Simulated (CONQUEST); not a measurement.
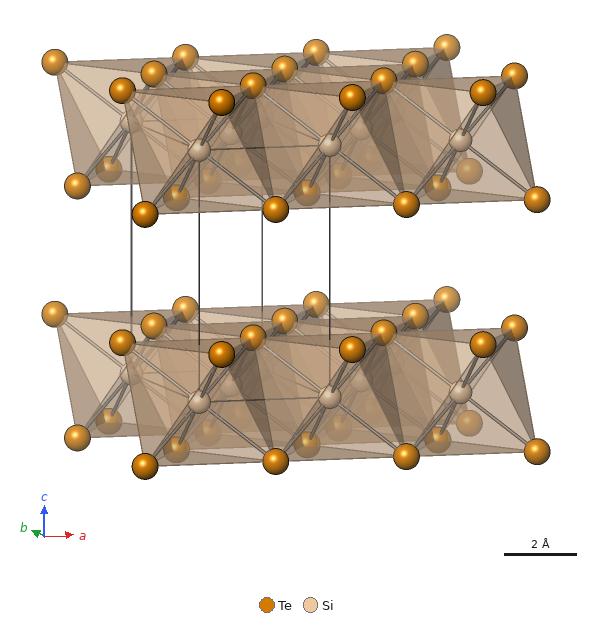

Figure 1. The starting structure (polyhedral view of the cell of the calculation, repeated 2 × 1 × 1, seen slightly off an axis; polyhedra are completed across the faces of the cell).

## Geometry relaxation, with input and output: SiTe₂

SiTe₂ (P-3m1, 6 atoms in the cell), computed with Kohn-Sham DFT of a periodic cell, SOGGA, PseudoDojo NC PBEsol, no spin polarisation (CONQUEST 1.3).

The structure derives from a Materials Project entry.

Input file
```
IO.Title SiTe2
IO.Coordinates coords.dat
IO.FractionalAtomicCoords F
IO.Iprint 2
IO.Iprint_init 1
General.NumberOfSpecies 2
General.PseudopotentialType hamann
General.DistanceUnits A
General.FunctionalType -150130
General.DifferentFunctional T
AtomMove.TypeOfRun cg
AtomMove.FullStress T
Grid.GridCutoff 80
DM.SolutionMethod diagon
Diag.MPMesh T
Diag.GammaCentred T
Diag.MPMeshX 5
Diag.MPMeshY 3
Diag.MPMeshZ 3
Diag.kT 0.00183747
minE.SCTolerance 1e-6
SC.MaxIters 100
IO.AtomChargeOutput T
AtomMove.NumSteps 30
AtomMove.WriteExtXYZ T
AtomMove.OutputFreq 1
AtomMove.WriteXSF F
AtomMove.MaxForceTol 1e-3
AtomMove.CGLineMin safe
IO.DumpChargeDensity T
IO.DumpTotPot T
%block ChemicalSpeciesLabel
1 127.600 Te
2 28.090 Si
%endblock
```

Run on 1 thread of Intel Xeon @ 2.50GHz (Skylake/Cascade Lake), 16 GiB of memory available, shared host.

Launch command:
```bash
Conquest
```

Log
```
Simulation cell dimensions:     3.8005 A  x     6.5826 A  x     7.0791 A

      Atomic coordinates (A )
         Atom         X         Y         Z  Species
            1    0.0000    4.1464   10.3463        1
            2    3.5909   10.3661   10.3463        1
            3    0.0000    8.2929    3.0312        1
            4    3.5909    2.0732    3.0312        1
            5    0.0000    0.0000    0.0000        2
            6    3.5909    6.2197    0.0000        2

         Monkhorst-Pack mesh:   5 x   3 x   3 gamma-centred
        This calculation includes non-local pseudopotentials,
         with a maximum core radius of      7.03599865

    Job title: SiTe2
    Job to be run: CG atomic relaxation

    Ground state search:
      Support functions represented with PAO basis
      1:1 PAO to SF mapping
      Non-spin-polarised electrons
      Solving for the K matrix using diagonalisation
      Using Fermi-Dirac smearing

    Integration grid size:     32 x   60 x   60

    Integration grid spacing:  0.119 A  x 0.110 A  x 0.118 A

    Number of species:  2
    --------------------------------------------------------
    |   #  mass (au)  Charge (e)  SF Rad (A )  NSF  Label  |
    --------------------------------------------------------
    |   1    127.600      16.000        3.800    9  Te     |
    |   2     28.090       4.000        3.919    4  Si     |
    --------------------------------------------------------
          SCF tolerance:                 0.00000100
          SCF iterations:               100

    LibXC version:  6. 2. 2
    Using the GGA functional Second-order generalized gradient approximation
    Using the GGA functional Perdew, Burke & Ernzerhof

           radial cut-off to be used is taken to be max PAO cut-off radius for this species:    6.869827

           greatest ang. mom. for making density from PAOs:  2

           radial cut-off to be used is taken to be max PAO cut-off radius for this species:    7.035999

           greatest ang. mom. for making density from PAOs:  1
    Minimum blocs/proc is     1800. Maximum blocs/proc is     1800
    set_atom_dens: In set_atomic_density, electrons :      72.000000000000
 matrix_size & matrix_size_padH =           44          44

    Screened ion int: energy:    -318.076850451963 Ha

    cg_run: starting relaxation with safemin line minimisation
    cg_run: Tolerance:   0.0019 Ha/A  Maximum steps:   30
      PulayMixSC: Starting Pulay mixing, A_up =  0.500 A_dn =  0.500
      PulayMixSC: Spin non-polarised calculation.
          Harris-Foulkes Energy            :      -426.487762146106093 Ha
          Free Energy (E-TS)               :      -426.488589258509649 Ha
      PulayMixSC: Pulay iteration     1 residual:              0.83728E-03
          Harris-Foulkes Energy            :      -426.472045879611926 Ha
          Free Energy (E-TS)               :      -426.472921875079521 Ha
      PulayMixSC: Pulay iteration     2 residual:              0.61384E-03
          Harris-Foulkes Energy            :      -426.465650049889632 Ha
          Free Energy (E-TS)               :      -426.466555300176196 Ha
      PulayMixSC: Pulay iteration     3 residual:              0.18794E-03
          Harris-Foulkes Energy            :      -426.465108377110312 Ha
          Free Energy (E-TS)               :      -426.465994943579972 Ha
      PulayMixSC: Pulay iteration     4 residual:              0.24261E-04
          Harris-Foulkes Energy            :      -426.465096947520067 Ha
          Free Energy (E-TS)               :      -426.465986944364545 Ha
      PulayMixSC: Pulay iteration     5 residual:              0.50179E-05
          Harris-Foulkes Energy            :      -426.465096118503993 Ha
          Free Energy (E-TS)               :      -426.465986644907787 Ha
      PulayMixSC: Pulay iteration     6 residual:              0.74734E-06
      PulayMixSC: Reached SCF tolerance of  0.74734E-06 after      6 iterations
      | Number of electrons      =        72.000083
      | GS Energy as E-(1/2)TS   =      -426.465541381705862 Ha
      | Free Energy as E-TS      =      -426.465986644907787 Ha
      |* Harris-Foulkes energy   =      -426.465096118503993 Ha
      |* DFT total energy        =      -426.465096095364686 Ha

      force: Forces on atoms (Ha/A )
      force:  Atom   X              Y              Z
      force:     1  -0.0000000149  -0.0030673876  -0.0831096599
      force:     2  -0.0000000149  -0.0030674010  -0.0831096599
      force:     3  -0.0000000153   0.0030674198   0.0831096600
      force:     4  -0.0000000153   0.0030674008   0.0831096599
      force:     5   0.0000000000  -0.0000000000   0.0000000000
      force:     6  -0.0000000000  -0.0000000000  -0.0000000000

      force: Maximum force :        0.08310966(Ha/A ) on atom         3 in z direction
      force: Force Residual:        0.06790496 Ha/A
      force: Total stress:         -7.22896810     0.00000000     0.00000003 GPa
                            -0.00000046    -8.29642545    -0.43689009
                             0.00000003    -0.43689012   -11.25856234
      force: Average pressure:      8.92798530 GPa

      get_E_and_F: Change in energy during last step of electronic optimisation:  0.82902E-06

    GeomOpt - Iter:    0 MaxF:   0.08310966 Ha/A  E:    -426.46509612 Ha dE:     0.00000000 Ha

    cg_run: gamma =   0.00000000

      safemin: seeking bracketing triplet of points

      PulayMixSC: Starting Pulay mixing, A_up =  0.500 A_dn =  0.500
      PulayMixSC: Spin non-polarised calculation.
          Harris-Foulkes Energy            :      -426.470225047472809 Ha
          Free Energy (E-TS)               :      -426.471152934986890 Ha
      PulayMixSC: Pulay iteration     1 residual:              0.33715E-04
          Harris-Foulkes Energy            :      -426.470209223792324 Ha
          Free Energy (E-TS)               :      -426.471136353777638 Ha
      PulayMixSC: Pulay iteration     2 residual:              0.15710E-04
          Harris-Foulkes Energy            :      -426.470205339251265 Ha
          Free Energy (E-TS)               :      -426.471134288124631 Ha
      PulayMixSC: Pulay iteration     3 residual:              0.94260E-05
          Harris-Foulkes Energy            :      -426.470203843951538 Ha
          Free Energy (E-TS)               :      -426.471132226023144 Ha
      PulayMixSC: Pulay iteration     4 residual:              0.12948E-05
          Harris-Foulkes Energy            :      -426.470203955364468 Ha
          Free Energy (E-TS)               :      -426.471132260720196 Ha
[... 47 further cycles ...]
      PulayMixSC: Pulay iteration     1 residual:              0.37727E-04
          Harris-Foulkes Energy            :      -426.498357070961447 Ha
          Free Energy (E-TS)               :      -426.499345551048975 Ha
      PulayMixSC: Pulay iteration     2 residual:              0.30771E-04
          Harris-Foulkes Energy            :      -426.498349194688785 Ha
          Free Energy (E-TS)               :      -426.499326962484076 Ha
      PulayMixSC: Pulay iteration     3 residual:              0.92890E-05
          Harris-Foulkes Energy            :      -426.498349013483278 Ha
          Free Energy (E-TS)               :      -426.499325148500475 Ha
      PulayMixSC: Pulay iteration     4 residual:              0.15974E-05
          Harris-Foulkes Energy            :      -426.498348806711022 Ha
          Free Energy (E-TS)               :      -426.499325047618413 Ha
      PulayMixSC: Pulay iteration     5 residual:              0.12430E-05
          Harris-Foulkes Energy            :      -426.498348493651861 Ha
          Free Energy (E-TS)               :      -426.499324882158703 Ha
      PulayMixSC: Pulay iteration     6 residual:              0.98435E-07
      PulayMixSC: Reached SCF tolerance of  0.98435E-07 after      6 iterations
      | Number of electrons      =        72.000096
      | GS Energy as E-(1/2)TS   =      -426.498836687905282 Ha
      | Free Energy as E-TS      =      -426.499324882158703 Ha
      |* Harris-Foulkes energy   =      -426.498348493651861 Ha
      |* DFT total energy        =      -426.498348493020387 Ha
      get_E_and_F: Change in energy during last step of electronic optimisation:  0.31306E-06

      safemin: Interpolating minimum

      PulayMixSC: Starting Pulay mixing, A_up =  0.500 A_dn =  0.500
      PulayMixSC: Spin non-polarised calculation.
          Harris-Foulkes Energy            :      -426.498489078499745 Ha
          Free Energy (E-TS)               :      -426.499593590670315 Ha
      PulayMixSC: Pulay iteration     1 residual:              0.24281E-04
          Harris-Foulkes Energy            :      -426.498483760695422 Ha
          Free Energy (E-TS)               :      -426.499585561181732 Ha
      PulayMixSC: Pulay iteration     2 residual:              0.19701E-04
          Harris-Foulkes Energy            :      -426.498471224511718 Ha
          Free Energy (E-TS)               :      -426.499578247464910 Ha
      PulayMixSC: Pulay iteration     3 residual:              0.62126E-05
          Harris-Foulkes Energy            :      -426.498469430025864 Ha
          Free Energy (E-TS)               :      -426.499577192472259 Ha
      PulayMixSC: Pulay iteration     4 residual:              0.99725E-06
      PulayMixSC: Reached SCF tolerance of  0.99725E-06 after      4 iterations
      | Number of electrons      =        72.000088
      | GS Energy as E-(1/2)TS   =      -426.499023311249061 Ha
      | Free Energy as E-TS      =      -426.499577192472259 Ha
      |* Harris-Foulkes energy   =      -426.498469430025864 Ha
      |* DFT total energy        =      -426.498469359849423 Ha

      force: Forces on atoms (Ha/A )
      force:  Atom   X              Y              Z
      force:     1  -0.0000000080   0.0000267224  -0.0015392874
      force:     2  -0.0000000027   0.0000328084  -0.0015355681
      force:     3  -0.0000000103  -0.0000257190   0.0015316765
      force:     4  -0.0000000063  -0.0000311201   0.0015275431
      force:     5  -0.0000011954   0.0000002606   0.0000283389
      force:     6  -0.0000001680  -0.0000006182   0.0000287902

      force: Maximum force :        0.00153929(Ha/A ) on atom         1 in z direction
      force: Force Residual:        0.00125245 Ha/A
      force: Total stress:         -1.95539318    -0.00000029     0.00000017 GPa
                            -0.00000011    -3.82682211     0.00787587
                            -0.00000004     0.00787587     2.11262211
      force: Average pressure:      1.22319773 GPa

      get_E_and_F: Change in energy during last step of electronic optimisation:  0.17945E-05
      safemin: exit after    4 iterations with energy     -426.4984694300 Ha

      Simulation cell dimensions:     3.8005 A  x     6.5826 A  x     7.0791 A

      Atomic coordinates (A )
         Atom         X         Y         Z  Species
            1   -0.0000    4.1431    9.9279        1
            2    3.5909   10.3628    9.9279        1
            3   -0.0000    8.2962    3.4496        1
            4    3.5909    2.0765    3.4496        1
            5   -0.0000   12.4393    0.0000        2
            6    3.5909    6.2197    0.0000        2

    GeomOpt - Iter:    2 MaxF:   0.00153929 Ha/A  E:    -426.49846943 Ha dE:    -0.00048254 Ha

    Force Residual:              0.00125245 Ha/A
    Maximum force:               0.00153929 Ha/A
    Force tolerance:             0.00188973 Ha/A
    Energy change:              -0.00048254 Ha

    GeomOpt converged in    2 iterations
    cg_run: maximum force below threshold:      0.00154 Ha/A

    BIBLIOGRAPHY: Please consider citing the following references in the conquest.bib file

    CONQUEST:         Bowler2002pt, Miyazaki2004, Nakata2020
    Basis:            Bowler2019
    DM:               Bowler:2006xr
    Pseudopotentials: Hamann2013, Bowler2019
    XC references from LibXC:
      J. P. Perdew, K. Burke, and M. Ernzerhof.,  Phys. Rev. Lett. 77, 3865 (1996)

    Warnings written to file Conquest_warnings; please check
```

File coords.dat
```
    3.8004703720     0.0000000000     0.0000000000
    0.0000000000     6.5826077780     0.0000000000
    0.0000000000     0.0000000000     7.0790864000
6
  0.0000000000   2.1942025905   5.4750248861 1 T T T
  1.9002351860   5.4855064795   5.4750248861 1 T T T
  0.0000000000   4.3884051875   1.6040615139 1 T T T
  1.9002351860   1.0971012985   1.6040615139 1 T T T
  0.0000000000   0.0000000000   0.0000000000 2 T T T
  1.9002351860   3.2913038890   0.0000000000 2 T T T
```

Trajectory as extended XYZ (Å, eV, eV/Å), 3 frames, from step=0 to step=2
```
6
Lattice="3.8005 0.0000 0.0000 0.0000 6.5826 0.0000 0.0000 0.0000 7.0791" Properties=species:S:1:pos:R:3:forces:R:3 step=0 energy=-11604.70645
Te    0.0000    2.1942    5.4750    0.0000  -0.0835  -2.2615
Te    1.9002    5.4855    5.4750    0.0000  -0.0835  -2.2615
Te    0.0000    4.3884    1.6041    0.0000   0.0835   2.2615
Te    1.9002    1.0971    1.6041    0.0000   0.0835   2.2615
Si    0.0000    0.0000    0.0000    0.0000   0.0000   0.0000
Si    1.9002    3.2913    0.0000    0.0000   0.0000   0.0000
6
Lattice="3.8005 0.0000 0.0000 0.0000 6.5826 0.0000 0.0000 0.0000 7.0791" Properties=species:S:1:pos:R:3:forces:R:3 step=1 energy=-11605.60145
Te    0.0000    2.1848    5.2191    0.0000   0.0332   0.1494
Te    1.9002    5.4761    5.2191    0.0000   0.0333   0.1494
Te    0.0000    4.3979    1.8600    0.0000  -0.0332  -0.1494
Te    1.9002    1.1065    1.8600    0.0000  -0.0333  -0.1495
Si    0.0000    0.0000    0.0000    0.0000   0.0000   0.0001
Si    1.9002    3.2913    0.0000    0.0000   0.0000   0.0001
6
Lattice="3.8005 0.0000 0.0000 0.0000 6.5826 0.0000 0.0000 0.0000 7.0791" Properties=species:S:1:pos:R:3:forces:R:3 step=2 energy=-11605.61458
Te    0.0000    2.1924    5.2536    0.0000   0.0007  -0.0419
Te    1.9002    5.4838    5.2536    0.0000   0.0009  -0.0418
Te    0.0000    4.3902    1.8255    0.0000  -0.0007   0.0417
Te    1.9002    1.0988    1.8254    0.0000  -0.0008   0.0416
Si    0.0000    6.5826    0.0000    0.0000   0.0000   0.0008
Si    1.9002    3.2913    0.0000    0.0000   0.0000   0.0008
```

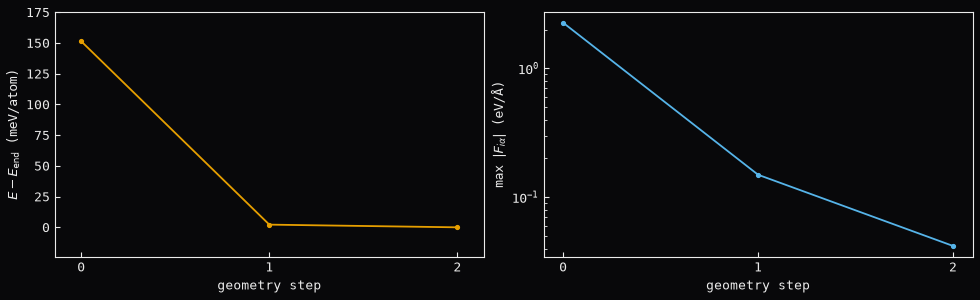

Figure 2. Progress of the relaxation, step by step (steps are counted from 0).

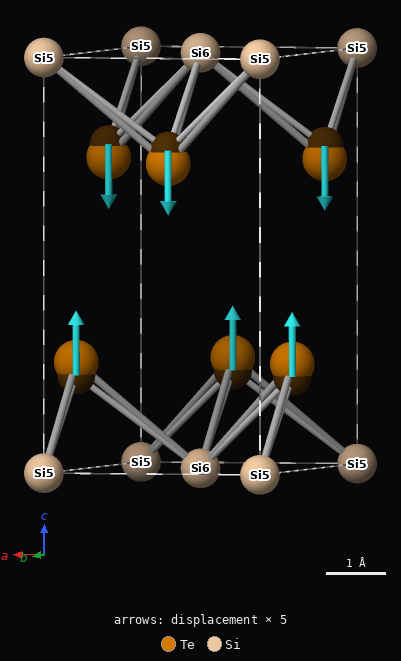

Figure 3. Start (faint) and end (solid) with the displacements as teal arrows, magnified 5 times (ball-and-stick view of the cell of the calculation, seen at an oblique angle). After 2 geometry steps the energy has fallen by 151 meV per atom. The largest force component goes from 2.3 to 0.042 eV/Å. The largest moves, 0.22 Å, are those of Te1, Te2, Te3 and Te4. Si stays in place. The cell stays as it was. Among the contacts that change: Te1–Si5 2.718 → 2.853 Å. Among the angles that change: Te1–Si6–Te1 88.7° → 83.5°, Te1–Si6–Te3 91.3° → 96.5°, Si5–Te3–Si6 88.7° → 83.5°. The space group stays P-3m1 (No. 164). (Atoms are counted from 1 in the order of the input.)

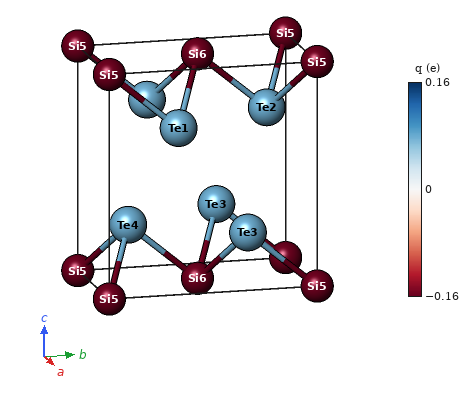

Figure 4. Mulliken charges, as the colour of each atom (ball-and-stick view of the cell of the calculation, seen slightly off an axis; atoms are numbered from 1 in the order of the input). By element: Te +0.08 and Si −0.16 e.

Summary

```tsv
quantity	value
outcome	converged
space group (tolerance 0.01 Å)	P-3m1 (164)
electrons treated	72
free energy	−11605.6447 eV
Fermi energy	−4.215 eV
gap on the k-point mesh	none (metallic)
pressure	1.22 GPa
final volume	177.10 Å³
largest force (length of the vector) at the end	0.042 eV/Å
final cell	a = 3.800 Å, b = 6.583 Å, c = 7.079 Å, α = 90.00°, β = 90.00°, γ = 90.00°
wall time	1.7 min
peak memory	0.31 GiB
```

Further notes kept with the run: read_and_write: Functional in input file differs to pseudopotential but proceeding: -150130 -116133. Points of doubt noted for this run: output prints bohr positions as angstrom; potential of other functional; small atomic basis.
